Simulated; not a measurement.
**TcB₂: density, localisation and related maps**

The calculation's input:

```
crystal:
  lattice:
    - [2.909862523, 0.0, 0.0]
    - [-1.4549312615, 2.5200148665, 0.0]
    - [0.0, 0.0, 7.4845548078]
  atoms:
    - { symbol: Tc, position: [0.6666666667, 0.3333333333, 0.75] }
    - { symbol: Tc, position: [0.3333333333, 0.6666666667, 0.25] }
    - { symbol: B, position: [0.3333333333, 0.6666666667, 0.54795374] }
    - { symbol: B, position: [0.6666666667, 0.3333333333, 0.45204626] }
    - { symbol: B, position: [0.6666666667, 0.3333333333, 0.04795374] }
    - { symbol: B, position: [0.3333333333, 0.6666666667, 0.95204626] }
hamiltonian:
  xc: pbe
  pseudopotentials: { kind: paw }
kpoints:
  mp_grid: { grid: [11, 11, 4] }
scf:
  occupations: { method: fermi_dirac, width: 0.05 }
output:
  forces: true
  stress: true
  eigenvalues: true
  write_density: true
  write_potential: true
  elf: true
  volumetric_format: npy
```

Command:

```sh
dft run input.yaml --threads 2 --pin off --max-ram 5120MiB --backend cpu --events-out ev --progress --plain --runs-dir out
```

Below, planes, directions and counts refer to the conventional cell (a = 2.91 Å, b = 2.91 Å, c = 7.48 Å, α = 90.00°, β = 90.00°, γ = 120.00°).

Space group P6₃/mmc; a structure from a database of computed crystals, not necessarily the ambient phase; computed pressure about −4 GPa in this cell.

Computed with Kohn-Sham DFT of a periodic cell, PBE, built-in PAW.

Core electrons are frozen (PAW), and the valence fields are smoothed inside the atomic spheres.

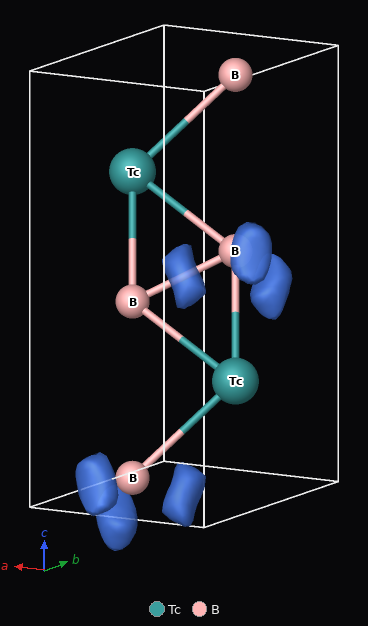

Figure 1. Isosurface of the electron localisation function at 0.75 (blue), seen at an oblique angle. Core shells and regions of very low density are left out. Sticks mark near contacts.

> Describe the localisation domains.

At this value the surface marks out six regions between bonded B–B atoms, counted in one cell of 6 atoms. Regions shared between cells count once. Profiles from the grid: B–B (1.83 Å): the ELF peaks at about 0.85 between the atoms. Tc–B (2.23 Å): the ELF peaks at about 0.65 in the valence shell of B, 0.7 Å from its nucleus, and is about 0.25 at the midpoint.

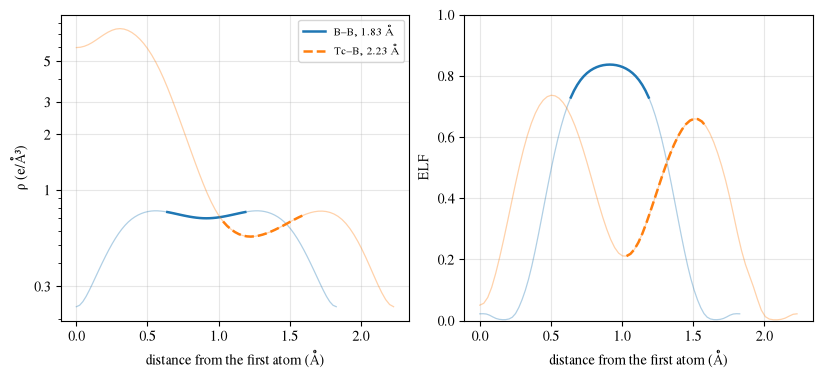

Figure 2. Valence charge density (pseudo) and electron localisation function along straight lines between neighbouring atoms. Thin, pale parts lie inside the atomic spheres.

> Compare the contacts.

B–B (1.83 Å): ρ is about 0.7 e/Å³ halfway; the ELF peaks at about 0.85 between the atoms.
Tc–B (2.23 Å): the density is about 0.59 e/Å³ at the midpoint; the ELF peaks at about 0.65 in the valence shell of B, 0.7 Å from its nucleus, and is about 0.25 at the midpoint.

> Metal or insulator at this level of theory?

It has no gap at the Fermi level in this calculation.

Timing: the PBE single point behind this (6 atoms in its input) took 1.9 s (wall time) on 2 threads of Intel Xeon Platinum 8581C (Emerald Rapids), with a peak memory of 0.44 GiB. The host was shared, and the program was a development build.
